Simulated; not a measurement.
# Run report: Rh, band-structure calculation

System: Rh (Fm-3m, 1 atom in the cell).
Method: DFT, r2SCAN, PAW with the program's default frozen-core files, scalar-relativistic, no spin polarisation.

The structure derives from an entry of the Crystallography Open Database. It belongs to a series of runs on one base structure; here: functional r2scan, PAW files. Figures and captions count atoms from 1; the log counts them from 0 in places.

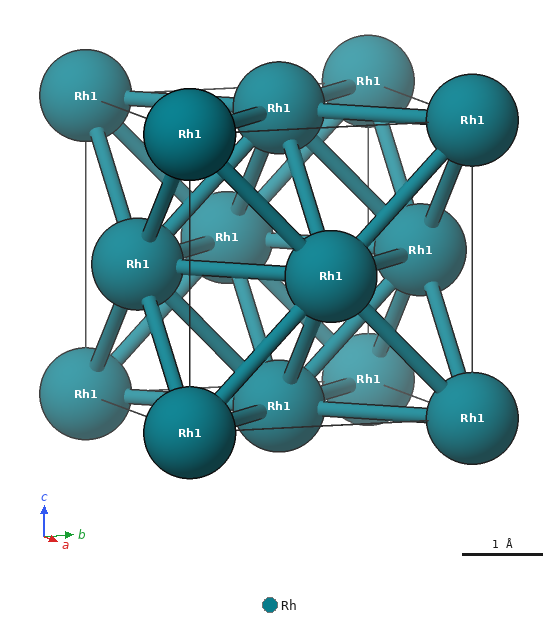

*The structure (ball-and-stick view of the cell 4 times as large as that of the calculation, set on its symmetry axes, seen slightly off an axis; atoms are numbered from 1 in the order of the input).*

Summary:

```json
{"quantity": "outcome", "value": "converged"}
{"quantity": "space group (tolerance 0.01 Å)", "value": "Fm-3m (225)"}
{"quantity": "electrons treated", "value": "17"}
{"quantity": "free energy", "value": "−6415.2873 eV"}
{"quantity": "Fermi energy", "value": "22.191 eV"}
{"quantity": "pressure", "value": "−0.45 GPa"}
{"quantity": "field gradient V_zz (10²¹ V/m²)", "value": "zero at all sites"}
{"quantity": "electronic character", "value": "metal"}
{"quantity": "largest force (length of the vector)", "value": "under 0.001 eV/Å"}
{"quantity": "hardware", "value": "1 thread of an Arm (aarch64) CPU, shared host"}
{"quantity": "wall time", "value": "7.1 s"}
{"quantity": "peak memory", "value": "0.38 GiB"}
```

Notes:

Warnings of the run: the field gradients leave out spin–orbit coupling.

Input:
```yaml
crystal:
  lattice:
    - [0.0, 1.90155, 1.90155]
    - [1.90155, 0.0, 1.90155]
    - [1.90155, 1.90155, 0.0]
  atoms:
    - { symbol: Rh, position: [0.0, 0.0, 0.0] }
kpoints:
  mp_grid: { grid: [16, 16, 16] }
  band_path:
    path:
      - [0.0, 0.0, 0.0]
      - [0.5, 0.0, 0.5]
      - [0.625, 0.25, 0.625]
      - [0.375, 0.375, 0.75]
      - [0.0, 0.0, 0.0]
      - [0.5, 0.5, 0.5]
      - [0.5, 0.25, 0.75]
      - [0.5, 0.0, 0.5]
    npoints: 5
scf:
  occupations: { method: fermi_dirac, width: 0.08 }
hamiltonian:
  xc: r2scan
  pseudopotentials: { kind: paw }
output:
  forces: true
  stress: true
  eigenvalues: true
  efg: { contact_densities: true }
  write_density: true
  write_potential: true
  elf: true
  volumetric_format: npy
```

Command:
```bash
dft run input.yaml --threads 1 --pin off --max-ram 2048MiB --backend cpu --events-out ev --progress --plain --runs-dir out
```

Output:
```
Rh: output.efg is read without spin–orbit coupling, which moves field gradients at and beside such atoms by some per cent and up to a factor of two; PAW files take it under magnetization.noncollinear and magnetization.spin_orbit
Engine: dft, aarch64-unknown-linux-gnu
Pseudopotentials: kind: paw
Pseudopotential: Rh, paw, valence charge 17, recommended cutoff 500 eV (meta_gga), Rh.paw
Functional definition: r2SCAN
  parameter k0 = 0.174
  parameter k1 = 0.065
  parameter a1 = 4.9479
  exchange = r2scan_x(k0 = k0, k1 = k1, a1 = a1)
  correlation = r2scan_c
Crystal: 1 atoms, lattice volume = 13.752 Å³
Basis set: ecut = 500 eV, 339 PW (Γ), exchange–correlation on 80×80×80 points (64 copies of the dense FFT grid, shifted against one another)
Bands: 13, of which v1, the nominal top of the filled ones, is band 9 counted from 1 (8 counted from 0)
Symmetry: 48 space group operations
Space group: Fm-3m (ITA 225), of the structure as read, at distance tolerance 2.4e-5 Å
k-points: 145 of 4096
Non-local potential: Rh, projectors of the file, l = 0: 3, l = 1: 2, l = 2: 2, l = 3: 1
PAW form: soft (Blöchl's): semilocal exchange-correlation on the pseudo side does not see the compensation charge
PAW frozen core: Rh, regenerated for the run's functional (the file was generated under x = pbe(κ = 0.804, μ = 0.2195149727645171), c = pbe(β = 0.06672455060314922))
PAW one-centre angular grid: Rh, 590 points (default); XC on 160 Gauss nodes
Initial density: superposition of atomic densities (neutral atoms: chi_scale 0, normalization atom), corrected by the library's trained network
Initial wavefunctions: pseudopotential atomic-orbital guess
Functional: x = r2scan, c = r2scan; τ floored in thin density (d = 2e-4 eV/Å³)
SCF iter   1: F=—  HF=-6415.275738 eV  |F-HF|=—  |Δ(HF+E_count)|=         —  Δρ=1.03e-2  dr2=4.14e-3  dr2_τ=9.77e-3  ethr=1.77e-3  ⟨swp⟩=5.5  Hψ=10685  notcnv=0
preconditioner: auto → none  [metal: Δε(μ)=0.002 eV  Ē_g=14.688 eV  σ=0.080 eV  W_gap=0.01  n_scr=0 (ndim 8)  ℏωp=30.0 eV  f_vac=0.000  D(μ)=1.37/eV (n_scr^D=14)]
SCF iter   2: F=—  HF=-6415.286910 eV  |F-HF|=—  |Δ(HF+E_count)|=   1.12e-2  Δρ=5.60e-3  dr2=1.25e-3  dr2_τ=2.08e-4  ethr=2.44e-5  ⟨swp⟩=2.1  Hψ=4338  notcnv=0
SCF iter   3: F=—  HF=-6415.287257 eV  |F-HF|=—  |Δ(HF+E_count)|=   3.47e-4  Δρ=5.02e-4  dr2=1.63e-5  dr2_τ=9.07e-6  ethr=7.37e-6  ⟨swp⟩=2.3  Hψ=3083  notcnv=0
SCF iter   4: F=—  HF=-6415.287277 eV  |F-HF|=—  |Δ(HF+E_count)|=   1.92e-5  Δρ=1.20e-4  dr2=8.35e-7  dr2_τ=2.01e-7  ethr=9.58e-8  ⟨swp⟩=2.0  Hψ=2664  notcnv=0
SCF iter   5: F=—  HF=-6415.287278 eV  |F-HF|=—  |Δ(HF+E_count)|=   1.52e-6  Δρ=5.65e-5  dr2=3.92e-7  dr2_τ=3.62e-8  ethr=4.91e-9  ⟨swp⟩=2.0  Hψ=3100  notcnv=0
SCF iter   6: F=-6415.287278 eV  HF=-6415.287278 eV  |F-HF|=2.52e-8  |Δ(HF+E_count)|=   2.12e-7  Δρ=1.31e-5  dr2=1.30e-8  dr2_τ=1.26e-9  ethr=5.88e-10  ⟨swp⟩=5.9  Hψ=10688  notcnv=0
SCF 1 converged in 6 iterations: F = -6415.287278 eV  dr2 = 1.30e-8
  greatest PAW one-centre occupation: 1.000 electrons in one spin orbital (limit 2), on the Rh atom at site 0 (counted from 0), in its partial waves of l = 0
```

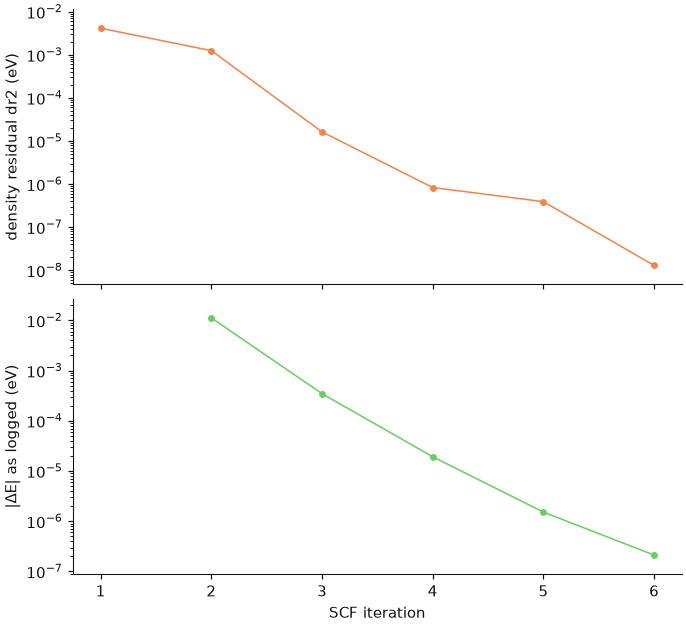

*Convergence of the self-consistent field: density residual dr2 and size of the energy change against the SCF iteration.*

The residual falls at every step.

```
NSCF: frozen V_eff on 36 k-points
SCF converged after 6 iterations
Free energy (F): -6415.287278 eV
Harris-Foulkes:  -6415.287278 eV  (|F-HF|=2.52e-8)
Internal energy: -6415.259129 eV  (E = F + TS)
E sigma→0 (E₀):  -6415.273204 eV
Entropy (-TS):   -0.028149 eV (-28.149 meV/atom)
Fermi energy:    22.190718 eV
--- Per-component energies (eV) ---
  E_band       = -102.480708
  E_kinetic    = 573.170700
  E_local      = -1564.464591  (includes V_loc(G=0)·N_el)
  E_nonlocal   = 355.377150
  E_hartree    = 550.520948
  E_xc         = -216.811030
  E_vxc        = -314.127060  (∫ρ·V_xc dr)
  E_paw        = -3604.217283  (= ΣΔE_a)
  E_vpaw       = -274.732370  (= ΣTr[D̂ρ^β])
  E_aug_tail   = 0.000696  (compensation charges beyond the density's cutoff)
  E_vtau       = 21.249905  (kinetic-family band-sum trace: ∫τ·v_τ [+ j·A + Jᵃ·Aᵃ] dr)
  E_ewald      = -2508.465759
  E_core_change = -0.369959  (= ΣΔE_core)
  E_smearing   = -0.028149  (= −TS)
  E_closure    = 0.000000  (closes the sum)
  Σ components = -6415.287278   (vs F -6415.287278, Δ=0.00e0)
--- Forces (eV/Å), atoms counted from 1 ---
  atom   1  Rh     0.00000000     0.00000000     0.00000000
  max |Σ_I F_I| component: 7.45e-33 eV/Å
--- Stress (GPa, compression-positive) ---
       -0.449264       0.000000      -0.000000
        0.000000      -0.449264       0.000000
        0.000000       0.000000      -0.449264
  P = ⅓ Tr σ = -0.4493 GPa (-4.493 kbar)
--- PAW observables at the nuclei: V_zz in 10²¹ V/m², potentials from the cell's mean, atoms counted from 1 ---
  atom   1  Rh V_zz =    +0.000000   η = 0.0000   by run symmetry: forbidden
            electrostatic potential = -7029.262595 V   contact ρ = 789350.061956 e/Å³
--- Band table (eV; the first three rows and the last of 145) ---
  k-point 0: bands = ["-58.9366", "-25.5749", "-25.5749", "-25.5749", "14.0543", "19.0355", "19.0355", "19.0355", "21.1281", "21.1281", "38.6776", "44.3131", "44.3131"]
  k-point 1: bands = ["-58.9320", "-25.6054", "-25.5790", "-25.5790", "14.2183", "18.9633", "19.0994", "19.0994", "21.0932", "21.0932", "38.9103", "43.4905", "44.5486"]
  k-point 2: bands = ["-58.9187", "-25.6918", "-25.5907", "-25.5907", "14.6814", "18.7942", "19.2578", "19.2578", "21.0287", "21.0287", "39.5106", "41.8182", "45.2280"]
  k-point 144: bands = ["-58.7731", "-26.0848", "-26.0848", "-25.8672", "17.0122", "18.2823", "18.2823", "20.9255", "23.2518", "32.3154", "32.3154", "34.0660", "35.4699"]
```

File rho_z.tsv:
```
# z_ang	rho[e/angstrom^3]
# format = dft-planar-average/11
# lattice	0.000000000	1.901550000	1.901550000
# lattice	1.901550000	0.000000000	1.901550000
# lattice	1.901550000	1.901550000	0.000000000
# sites	1
# site	45	0.000000000	0.000000000	0.000000000
0.000000	2.507159e0
0.134460	2.426165e0
0.268920	2.191508e0
0.403380	1.840126e0
0.537840	1.437546e0
0.672299	1.054654e0
0.806759	7.423906e-1
0.941219	5.231001e-1
1.075679	3.963878e-1
1.210139	3.370539e-1
1.344599	3.193728e-1
1.479059	3.370539e-1
1.613519	3.963878e-1
1.747979	5.231001e-1
1.882438	7.423906e-1
2.016898	1.054654e0
2.151358	1.437546e0
2.285818	1.840126e0
2.420278	2.191508e0
2.554738	2.426165e0
```

File v_z.tsv:
```
# z_ang	v_es[eV]	v_tot[eV]
# format = dft-planar-average/11
# xc	r2scan
# density_cutoff_ev	2000
# datasets	Rh=:simpson_from_first_knot:soft:shift=0
# lattice	0.000000000	1.901550000	1.901550000
# lattice	1.901550000	0.000000000	1.901550000
# lattice	1.901550000	1.901550000	0.000000000
# sites	1
# site	45	0.000000000	0.000000000	0.000000000
0.000000	-3.918832e0	-2.248121e1
0.134460	-3.277137e0	-2.167720e1
0.268920	-1.409894e0	-1.935375e1
0.403380	1.521321e0	-1.566056e1
0.537840	5.261846e0	-1.089800e1
0.672299	9.444080e0	-5.516694e0
0.806759	1.358642e1	-1.729729e-1
0.941219	1.715882e1	4.405763e0
1.075679	1.973270e1	7.840754e0
1.210139	2.114027e1	9.763051e0
1.344599	2.154730e1	1.027379e1
1.479059	2.114027e1	9.763051e0
1.613519	1.973270e1	7.840754e0
1.747979	1.715882e1	4.405763e0
1.882438	1.358642e1	-1.729729e-1
2.016898	9.444080e0	-5.516694e0
2.151358	5.261846e0	-1.089800e1
2.285818	1.521321e0	-1.566056e1
2.420278	-1.409894e0	-1.935375e1
2.554738	-3.277137e0	-2.167720e1
```

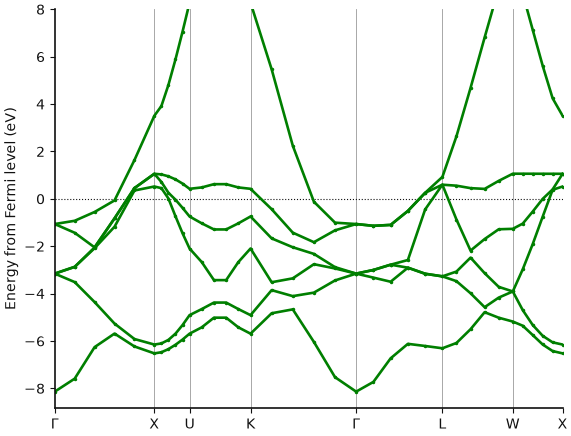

*Band structure along Γ–X–U–K–Γ–L–W–X, with energies from the Fermi level.*

Bands cross the Fermi level: a metal at this level of theory.

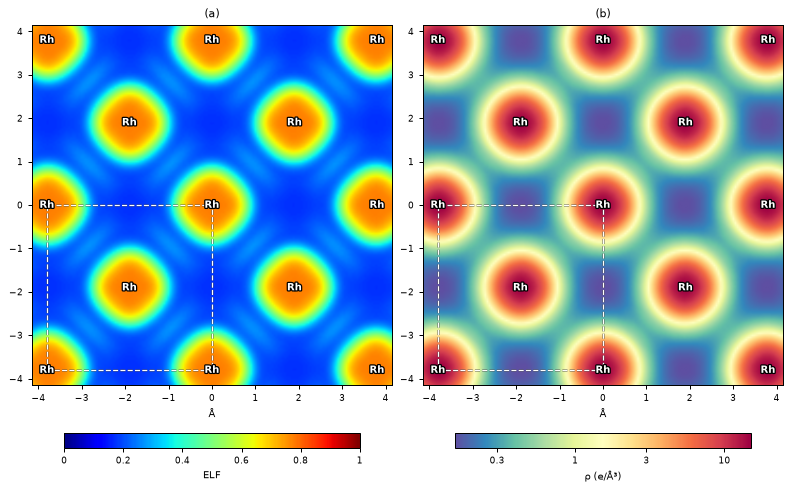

*(a) ELF; (b) valence charge density (pseudo) on the (010) plane of the conventional cell.*

The plane passes through Rh nuclei. Rh–Rh (2.69 Å): ρ is about 0.36 e/Å³ halfway; the ELF is about 0.25 at the midpoint; no localised pair between them. Away from the nuclei the density in this plane falls to 0.16 e/Å³ at its lowest. The strong features right at Rh lie inside the PAW spheres (semicore, d or f shells) and say nothing about bonding. The plotted fields are those of the smooth pseudo-waves, so they aren't physical inside the PAW spheres.

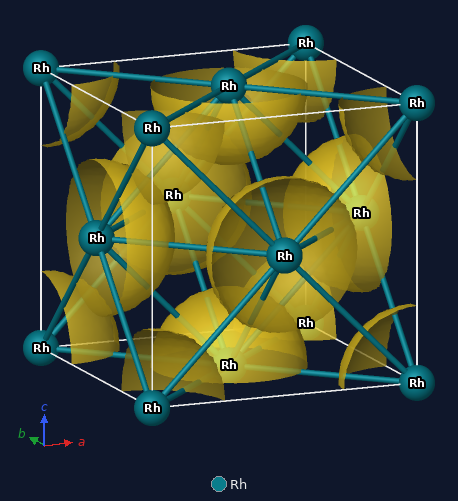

*Isosurface of the valence charge density (pseudo) at 0.6 e/Å³ (yellow), seen slightly off an axis. Sticks mark near contacts. The outline is the cell set on symmetry axes.*

At this value the density breaks into separate islands; it holds about 80 % of the electrons treated as valence (semicore included). It is pinched off along the Rh–Rh (2.69 Å) contacts. On the grid the lowest density along these lines, outside the cores, is 0.36 e/Å³ (Rh–Rh, 2.69 Å).
